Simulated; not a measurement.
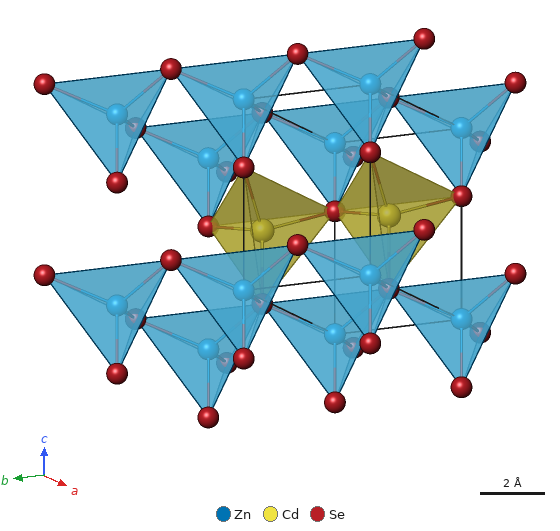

The starting point is solid ZnCdSe₂ (set up in P3m1). A polyhedral model of the cell of the calculation, repeated 1 × 2 × 1 with one cell outlined, seen from a free direction.

Computed with DFT PBEsol, scalar-relativistic, plane waves, PAW. Set-up: plane-wave cutoff 420 eV; k-point mesh 12 × 12 × 6; occupations gaussian; smearing width 0.02 eV; no spin polarisation.

Change: The crystal is put under a hydrostatic pressure of 12 GPa. Cell and atoms are relaxed at that pressure.

Question: What is the effect?

Answer: The energy rises by 116 meV per atom. Pressure: 0.0 GPa before, 12.0 GPa after. The gap on the k-mesh: 0.66 eV before, 0.96 eV after. The volume changes by −14.2 %, with a = b 4.125 → 3.888 Å (−5.7 %), c 6.830 → 6.596 Å (−3.4 %). The largest move relative to the cell is that of the Cd atom, 0.049 Å along −c. By element the largest moves are Cd 0.049 Å, Se 0.040 Å, Zn 0.009 Å. Some distances before and after: Se–Zn 2.493 → 2.352 Å, Cd–Se 2.624 → 2.486 Å, Se–Zn 2.439 → 2.325 Å, Cd–Se 2.594 → 2.492 Å. The space group stays P3m1 (No. 156).

Drawn alike, the variant:

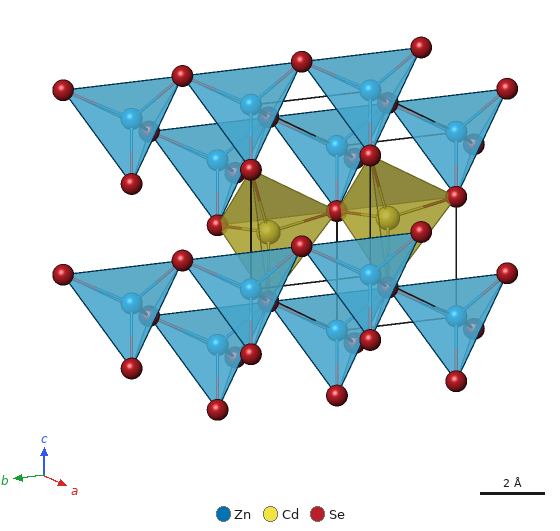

Of two of the runs behind this (inputs of 4 atoms), the shorter needed 5.5 min of wall time and the longer 6.8 min, on one thread of Arm Neoverse N1. Among them: PBEsol cell relaxation, 6.8 min. Launch command: `dft run input.yaml --threads 1 --pin off --max-ram 2560MiB --backend cpu --events-out ev --progress --plain --runs-dir out`. The hosts were shared, and the program was a development build.
